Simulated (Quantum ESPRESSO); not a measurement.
# NiSi2: single-point calculation (part 1 of 2)

The run: single-point calculation of NiSi2 (Fm-3m, 3 atoms in the cell). Method and program: Kohn-Sham DFT of a periodic cell, PBE, SG15 PBE 1.2, spin-polarised (Quantum ESPRESSO 7.5).

The structure derives from an entry of the Crystallography Open Database. The volume is scaled by 0.94.

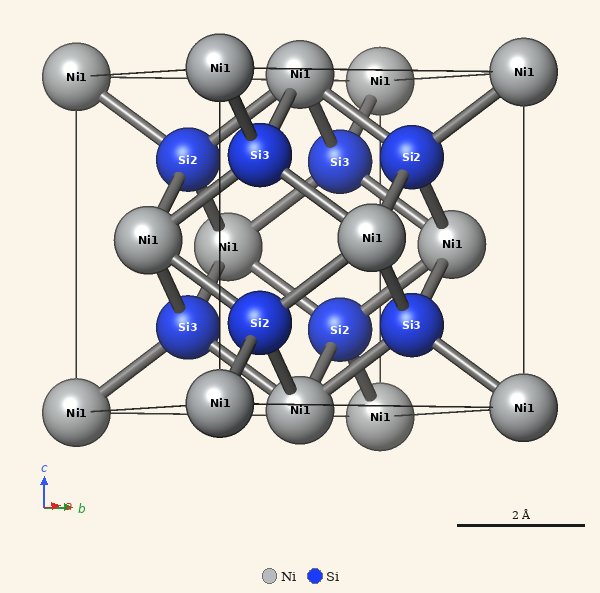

*The structure (ball-and-stick view of the cell 4 times as large as that of the calculation, set on its symmetry axes, seen at an oblique angle; atoms are numbered from 1 in the order of the input).*

Near neighbours in the crystal (not all of them lie inside the picture): Ni has 8 Si at 2.29 Å; Si has 4 Ni at 2.29 Å.

### Results in brief

```csv
quantity,value
outcome,converged
space group (tolerance 0.01 Å),Fm-3m (225)
electrons treated,26
free energy,−4410.2034 eV
Fermi energy,14.981 eV
gap on the k-point mesh,none (metallic)
net moment of the cell,0.00 μB
integrated absolute moment,0.00 μB
pressure,15.91 GPa
largest force (length of the vector),under 0.001 eV/Å
hardware,"1 thread of Arm Neoverse V2, 24 GiB of memory available, shared host"
wall time,71 s
peak memory,0.12 GiB
```

### Remarks

The cell is under a pressure of 15.9 GPa at this level, so it is not at its volume of zero pressure.

### The input
```
&CONTROL
  calculation = 'scf'
  prefix = 'pwscf'
  outdir = './tmp'
  pseudo_dir = './pseudo'
  tprnfor = .true.
  tstress = .true.
  disk_io = 'nowf'
/
&SYSTEM
  ibrav = 0
  nat = 3
  ntyp = 2
  ecutwfc = 70
  nbnd = 23
  occupations = 'smearing'
  smearing = 'fd'
  degauss = 0.00367493
  nspin = 2
  starting_magnetization(1) = 0.0556
  starting_magnetization(2) = 0
/
&ELECTRONS
  conv_thr = 6d-10
  electron_maxstep = 120
  mixing_beta = 0.3
/
ATOMIC_SPECIES
Ni    58.6934 Ni_ONCV_PBE-1.2.upf
Si    28.0850 Si_ONCV_PBE-1.2.upf
CELL_PARAMETERS angstrom
   0.0000000000    2.6478212519    2.6478212519
   2.6478212519    0.0000000000    2.6478212519
   2.6478212519    2.6478212519    0.0000000000
ATOMIC_POSITIONS crystal
Ni     0.0000000000    0.0000000000    0.0000000000
Si     0.7500000000    0.7500000000    0.7500000000
Si     0.2500000000    0.2500000000    0.2500000000
K_POINTS automatic
9 9 9 0 0 0
```

Launched with:
```bash
OMP_NUM_THREADS=1 pw.x -in pw.in > pw.out
```

### What the program printed
```
This program is part of the open-source Quantum ESPRESSO suite
     for quantum simulation of materials; please cite
         "P. Giannozzi et al., J. Phys.:Condens. Matter 21 395502 (2009);
         "P. Giannozzi et al., J. Phys.:Condens. Matter 29 465901 (2017);
         "P. Giannozzi et al., J. Chem. Phys. 152 154105 (2020);
          URL
     in publications or presentations arising from this work. More details at

     Message from routine setup:
     using ibrav=0 with symmetry is DISCOURAGED, use correct ibrav instead

     G-vector sticks info
     --------------------
     sticks:   dense  smooth     PW     G-vecs:    dense   smooth      PW
     Sum         955     955    295                19795    19795    3287

     Using Slab Decomposition

     bravais-lattice index     =            0
     lattice parameter (alat)  =       7.0762  a.u.
     unit-cell volume          =     250.5490 (a.u.)^3
     number of atoms/cell      =            3
     number of atomic types    =            2
     number of electrons       =        26.00
     number of Kohn-Sham states=           23
     kinetic-energy cutoff     =      70.0000  Ry
     charge density cutoff     =     280.0000  Ry
     scf convergence threshold =      6.0E-10
     mixing beta               =       0.3000
     number of iterations used =            8  plain     mixing
     Exchange-correlation= PBE
                           (   1   4   3   4   0   0   0)

     celldm(1)=   7.076240  celldm(2)=   0.000000  celldm(3)=   0.000000
     celldm(4)=   0.000000  celldm(5)=   0.000000  celldm(6)=   0.000000

     crystal axes: (cart. coord. in units of alat)
               a(1) = (   0.000000   0.707107   0.707107 )
               a(2) = (   0.707107   0.000000   0.707107 )
               a(3) = (   0.707107   0.707107   0.000000 )

     reciprocal axes: (cart. coord. in units 2 pi/alat)
               b(1) = ( -0.707107  0.707107  0.707107 )
               b(2) = (  0.707107 -0.707107  0.707107 )
               b(3) = (  0.707107  0.707107 -0.707107 )

     PseudoPot. # 1 for Ni read from file:
     Ni_ONCV_PBE-1.2.upf
     Pseudo is Norm-conserving, Zval = 18.0
     Generated using ONCVPSP code by D. R. Hamann
     Using radial grid of  602 points,  6 beta functions with:
                l(1) =   0
                l(2) =   0
                l(3) =   1
                l(4) =   1
                l(5) =   2
                l(6) =   2

     PseudoPot. # 2 for Si read from file:
     Si_ONCV_PBE-1.2.upf
     Pseudo is Norm-conserving, Zval =  4.0
     Generated using ONCVPSP code by D. R. Hamann
     Using radial grid of  602 points,  4 beta functions with:
                l(1) =   0
                l(2) =   0
                l(3) =   1
                l(4) =   1

     atomic species   valence    mass     pseudopotential
     Ni               18.00    58.69340     Ni( 1.00)
     Si                4.00    28.08500     Si( 1.00)

     Starting magnetic structure
     atomic species   magnetization
     Ni              0.056
     Si              0.000

     48 Sym. Ops., with inversion, found

   Cartesian axes

     site n.     atom                  positions (alat units)
         1        Ni     tau(   1) = (   0.0000000   0.0000000   0.0000000  )
         2        Si     tau(   2) = (   1.0606602   1.0606602   1.0606602  )
         3        Si     tau(   3) = (   0.3535534   0.3535534   0.3535534  )

     number of k points=    35  Fermi-Dirac smearing, width (Ry)=  0.0037
                       cart. coord. in units 2pi/alat
        k(    1) = (   0.0000000   0.0000000   0.0000000), wk =   0.0013717
        k(    2) = (   0.0785674   0.0785674  -0.0785674), wk =   0.0109739
        k(    3) = (   0.1571348   0.1571348  -0.1571348), wk =   0.0109739
        k(    4) = (   0.2357023   0.2357023  -0.2357023), wk =   0.0109739
        k(    5) = (   0.3142697   0.3142697  -0.3142697), wk =   0.0109739
        k(    6) = (   0.1571348   0.0000000  -0.0000000), wk =   0.0082305
        k(    7) = (   0.2357023   0.0785674  -0.0785674), wk =   0.0329218
        k(    8) = (   0.3142697   0.1571348  -0.1571348), wk =   0.0329218
        k(    9) = (   0.3928371   0.2357023  -0.2357023), wk =   0.0329218
        k(   10) = (  -0.2357023  -0.3928371   0.3928371), wk =   0.0329218
        k(   11) = (  -0.1571348  -0.3142697   0.3142697), wk =   0.0329218
        k(   12) = (  -0.0785674  -0.2357023   0.2357023), wk =   0.0329218
        k(   13) = (  -0.0000000  -0.1571348   0.1571348), wk =   0.0164609
        k(   14) = (   0.3142697   0.0000000  -0.0000000), wk =   0.0082305
        k(   15) = (   0.3928371   0.0785674  -0.0785674), wk =   0.0329218
        k(   16) = (   0.4714045   0.1571348  -0.1571348), wk =   0.0329218
        k(   17) = (  -0.1571348  -0.4714045   0.4714045), wk =   0.0329218
        k(   18) = (  -0.0785674  -0.3928371   0.3928371), wk =   0.0329218
        k(   19) = (  -0.0000000  -0.3142697   0.3142697), wk =   0.0164609
        k(   20) = (   0.4714045   0.0000000  -0.0000000), wk =   0.0082305
        k(   21) = (   0.5499719   0.0785674  -0.0785674), wk =   0.0329218
        k(   22) = (  -0.0785674  -0.5499719   0.5499719), wk =   0.0329218
        k(   23) = (  -0.0000000  -0.4714045   0.4714045), wk =   0.0164609
        k(   24) = (   0.6285394   0.0000000  -0.0000000), wk =   0.0082305
        k(   25) = (  -0.0000000  -0.6285394   0.6285394), wk =   0.0164609
        k(   26) = (   0.3142697   0.1571348  -0.0000000), wk =   0.0329218
        k(   27) = (   0.3928371   0.2357023  -0.0785674), wk =   0.0658436
        k(   28) = (  -0.2357023  -0.3928371   0.5499719), wk =   0.0658436
        k(   29) = (   0.4714045   0.1571348  -0.0000000), wk =   0.0329218
        k(   30) = (  -0.1571348  -0.4714045   0.6285394), wk =   0.0658436
        k(   31) = (  -0.0785674  -0.3928371   0.5499719), wk =   0.0658436
        k(   32) = (  -0.0000000  -0.3142697   0.4714045), wk =   0.0329218
        k(   33) = (  -0.0785674  -0.5499719   0.7071068), wk =   0.0329218
        k(   34) = (  -0.0000000  -0.4714045   0.6285394), wk =   0.0329218
        k(   35) = (  -0.0785674  -0.3928371   0.7071068), wk =   0.0329218

     Dense  grid:    19795 G-vectors     FFT dimensions: (  40,  40,  40)

     Generating pointlists ...
     new r_m :   0.2526 (alat units)  1.7875 (a.u.) for type    1
     new r_m :   0.2526 (alat units)  1.7875 (a.u.) for type    2

     Initial potential from superposition of free atoms

     starting charge      25.8761, renormalised to      26.0000
     Starting wfcs are random

     Self-consistent Calculation

     iteration #  1     ecut=    70.00 Ry     beta= 0.30
     Davidson diagonalization with overlap
     ethr =  1.00E-02,  avg # of iterations = 10.6

     Threshold (ethr) on eigenvalues was too large:
     Diagonalizing with lowered threshold

     Davidson diagonalization with overlap
     ethr =  4.61E-04,  avg # of iterations =  1.7

     total energy              =    -324.13729872 Ry
     estimated scf accuracy    <       0.11980732 Ry

     total magnetization       =     0.19 Bohr mag/cell
     absolute magnetization    =     0.24 Bohr mag/cell

     iteration #  2     ecut=    70.00 Ry     beta= 0.30
     Davidson diagonalization with overlap
     ethr =  4.61E-04,  avg # of iterations =  1.1

     total energy              =    -324.13928580 Ry
     estimated scf accuracy    <       0.05074780 Ry

     total magnetization       =     0.16 Bohr mag/cell
     absolute magnetization    =     0.23 Bohr mag/cell

     iteration #  3     ecut=    70.00 Ry     beta= 0.30
     Davidson diagonalization with overlap
     ethr =  1.95E-04,  avg # of iterations =  1.1

     total energy              =    -324.14050092 Ry
     estimated scf accuracy    <       0.02222350 Ry

     total magnetization       =     0.14 Bohr mag/cell
     absolute magnetization    =     0.18 Bohr mag/cell

     iteration #  4     ecut=    70.00 Ry     beta= 0.30
     Davidson diagonalization with overlap
     ethr =  8.55E-05,  avg # of iterations =  1.3

     total energy              =    -324.14349538 Ry
     estimated scf accuracy    <       0.00144250 Ry

     total magnetization       =     0.07 Bohr mag/cell
     absolute magnetization    =     0.11 Bohr mag/cell

     iteration #  5     ecut=    70.00 Ry     beta= 0.30
     Davidson diagonalization with overlap
     ethr =  5.55E-06,  avg # of iterations =  4.7

     total energy              =    -324.14375486 Ry
     estimated scf accuracy    <       0.00069526 Ry

     total magnetization       =     0.01 Bohr mag/cell
     absolute magnetization    =     0.03 Bohr mag/cell

     iteration #  6     ecut=    70.00 Ry     beta= 0.30
     Davidson diagonalization with overlap
     ethr =  2.67E-06,  avg # of iterations =  1.9

     total energy              =    -324.14391768 Ry
     estimated scf accuracy    <       0.00024669 Ry

     total magnetization       =     0.01 Bohr mag/cell
     absolute magnetization    =     0.03 Bohr mag/cell

     iteration #  7     ecut=    70.00 Ry     beta= 0.30
     Davidson diagonalization with overlap
     ethr =  9.49E-07,  avg # of iterations =  1.4

     total energy              =    -324.14396528 Ry
     estimated scf accuracy    <       0.00000717 Ry

     total magnetization       =    -0.00 Bohr mag/cell
     absolute magnetization    =     0.00 Bohr mag/cell

     iteration #  8     ecut=    70.00 Ry     beta= 0.30
     Davidson diagonalization with overlap
     ethr =  2.76E-08,  avg # of iterations =  2.0

     total energy              =    -324.14396738 Ry
     estimated scf accuracy    <       0.00000080 Ry

     total magnetization       =     0.00 Bohr mag/cell
     absolute magnetization    =     0.00 Bohr mag/cell

     iteration #  9     ecut=    70.00 Ry     beta= 0.30
     Davidson diagonalization with overlap
     ethr =  3.07E-09,  avg # of iterations =  2.0

     total energy              =    -324.14396760 Ry
     estimated scf accuracy    <       0.00000030 Ry

     total magnetization       =     0.00 Bohr mag/cell
     absolute magnetization    =     0.00 Bohr mag/cell

     iteration # 10     ecut=    70.00 Ry     beta= 0.30
     Davidson diagonalization with overlap
     ethr =  1.15E-09,  avg # of iterations =  2.0

     total energy              =    -324.14396773 Ry
     estimated scf accuracy    <          9.9E-09 Ry

     total magnetization       =    -0.00 Bohr mag/cell
     absolute magnetization    =     0.00 Bohr mag/cell

     iteration # 11     ecut=    70.00 Ry     beta= 0.30
     Davidson diagonalization with overlap
     ethr =  3.82E-11,  avg # of iterations =  2.2

     total energy              =    -324.14396773 Ry
     estimated scf accuracy    <          6.4E-10 Ry

     total magnetization       =     0.00 Bohr mag/cell
     absolute magnetization    =     0.00 Bohr mag/cell

     iteration # 12     ecut=    70.00 Ry     beta= 0.30
     Davidson diagonalization with overlap
     ethr =  2.46E-12,  avg # of iterations =  2.5

     Magnetic moment per site  (integrated on atomic sphere of radius R)
     atom   1 (R=0.253)  charge= 16.5369  magn=  0.0000
     atom   2 (R=0.253)  charge=  1.7213  magn=  0.0000
     atom   3 (R=0.253)  charge=  1.7213  magn=  0.0000

     End of self-consistent calculation

 ------ SPIN UP ------------

          k = 0.0000 0.0000 0.0000 (  2445 PWs)   bands (ev):

   -90.0058 -50.4111 -50.4111 -50.4111   0.4847   9.2953   9.2953   9.2953
    11.0702  11.0702  15.1287  16.7239  16.7239  16.7239  17.0858  17.0858
    17.0858  19.8158  19.8158  19.8158  21.8376  21.8376  24.2814

          k = 0.0786 0.0786-0.0786 (  2505 PWs)   bands (ev):

   -90.0058 -50.4113 -50.4111 -50.4111   0.6764   8.9563   9.3556   9.3556
    11.0352  11.0352  14.3063  15.7904  15.8741  15.8741  17.9417  17.9417
    19.0082  19.1673  19.1673  19.4887  23.0878  23.0878  25.1369

          k = 0.1571 0.1571-0.1571 (  2505 PWs)   bands (ev):

   -90.0058 -50.4117 -50.4112 -50.4112   1.2454   8.0005   9.5052   9.5052
    10.9865  10.9865  12.5849  14.9430  14.9430  16.2146  17.6329  17.6329
    18.7610  19.9824  19.9824  20.8990  25.2907  25.2907  27.4394

          k = 0.2357 0.2357-0.2357 (  2473 PWs)   bands (ev):

   -90.0058 -50.4122 -50.4113 -50.4113   2.1704   6.5810   9.6511   9.6511
    11.0509  11.0509  11.4534  14.0656  14.0656  16.6376  17.0635  17.0635
    18.1915  21.7528  21.7528  22.6944  27.6678  27.6678  29.3570

          k = 0.3143 0.3143-0.3143 (  2482 PWs)   bands (ev):

   -90.0058 -50.4125 -50.4114 -50.4114   3.3876   5.0156   9.7152   9.7152
    10.9455  11.2315  11.2315  13.4374  13.4374  16.8007  16.8007  16.8031
    17.9381  23.7167  23.7167  24.6529  26.8190  26.8190  27.3260

          k = 0.1571 0.0000-0.0000 (  2493 PWs)   bands (ev):

   -90.0058 -50.4113 -50.4112 -50.4112   0.7403   8.9793   9.3245   9.3245
    10.9042  11.1218  14.8925  14.9186  14.9186  16.1072  17.6786  18.0168
    19.2325  19.2325  20.1273  20.1273  21.9010  23.8966  25.3755

          k = 0.2357 0.0786-0.0786 (  2494 PWs)   bands (ev):

   -90.0058 -50.4116 -50.4113 -50.4112   1.1835   8.3420   9.4070   9.4560
    10.7231  11.1542  13.0915  14.0978  14.8790  15.7189  17.8112  18.1058
    19.2219  19.8699  20.8435  21.1330  23.3143  25.5472  27.0866

          k = 0.3143 0.1571-0.1571 (  2488 PWs)   bands (ev):

   -90.0058 -50.4120 -50.4113 -50.4113   1.9905   7.1520   9.5503   9.5926
    10.6487  11.2123  11.6689  13.4228  13.9965  15.7749  18.2460  18.2611
    18.8383  19.6029  22.5422  23.0598  25.5988  27.7206  29.2823

          k = 0.3928 0.2357-0.2357 (  2483 PWs)   bands (ev):

   -90.0058 -50.4124 -50.4114 -50.4114   3.1203   5.6455   9.5786   9.6896
    10.6964  11.0788  11.2940  12.9982  13.1596  15.8029  17.5810  18.4680
    18.7776  21.1013  24.3217  24.9887  26.4807  26.8540  28.9488

          k =-0.2357-0.3928 0.3928 (  2472 PWs)   bands (ev):

   -90.0058 -50.4125 -50.4115 -50.4114   3.9448   4.7030   9.4581   9.8007
    10.6643  11.1470  11.2623  12.6462  13.1666  15.9494  17.1952  18.1921
    19.0343  23.2309  23.5099  24.1954  27.3742  27.5677  27.8044

          k =-0.1571-0.3143 0.3143 (  2474 PWs)   bands (ev):

   -90.0058 -50.4123 -50.4115 -50.4113   2.7123   6.1519   9.3424   9.8514
    10.8450  11.0621  11.2758  12.7228  13.9448  16.3203  17.0441  17.7819
    19.5231  21.4452  22.0178  24.9322  26.0154  27.9046  29.5827

          k =-0.0786-0.2357 0.2357 (  2488 PWs)   bands (ev):

   -90.0058 -50.4119 -50.4114 -50.4112   1.6823   7.5652   9.2874   9.7311
    10.7560  11.1484  12.0433  13.1868  15.0834  16.8908  17.0402  17.3281
    19.6830  20.0398  20.4824  23.0599  24.5467  27.5947  28.5347

          k =-0.0000-0.1571 0.1571 (  2503 PWs)   bands (ev):

   -90.0058 -50.4115 -50.4112 -50.4111   0.9939   8.5294   9.2980   9.5098
    10.8829  11.0887  13.7126  13.7403  16.3733  16.4304  16.8890  18.0550
    18.7343  19.3350  20.2068  20.9249  23.0189  25.1698  26.4080

          k = 0.3143 0.0000-0.0000 (  2501 PWs)   bands (ev):

   -90.0058 -50.4117 -50.4114 -50.4114   1.4986   8.3072   9.4340   9.4340
    10.3120  11.2547  13.2985  13.2985  13.6935  14.6891  16.9061  19.7409
    20.7830  20.7830  22.0823  22.1246  22.1246  25.8987  27.9609

          k = 0.3928 0.0786-0.0786 (  2482 PWs)   bands (ev):

   -90.0058 -50.4120 -50.4115 -50.4115   2.1787   7.6455   9.4611   9.5587
     9.9483  11.3258  11.8418  12.6633  13.0812  15.0052  17.1289  20.0352
    20.5100  20.8553  23.6845  23.8144  23.9272  27.3058  29.2952

          k = 0.4714 0.1571-0.1571 (  2473 PWs)   bands (ev):

   -90.0058 -50.4123 -50.4116 -50.4115   3.1917   6.4509   9.0745   9.7353
     9.9146  11.0790  11.3336  12.3086  12.5493  15.2690  18.4155  19.0762
    20.4087  20.9913  25.1151  25.9319  26.0787  26.7210  27.6757

          k =-0.1571-0.4714 0.4714 (  2467 PWs)   bands (ev):
```
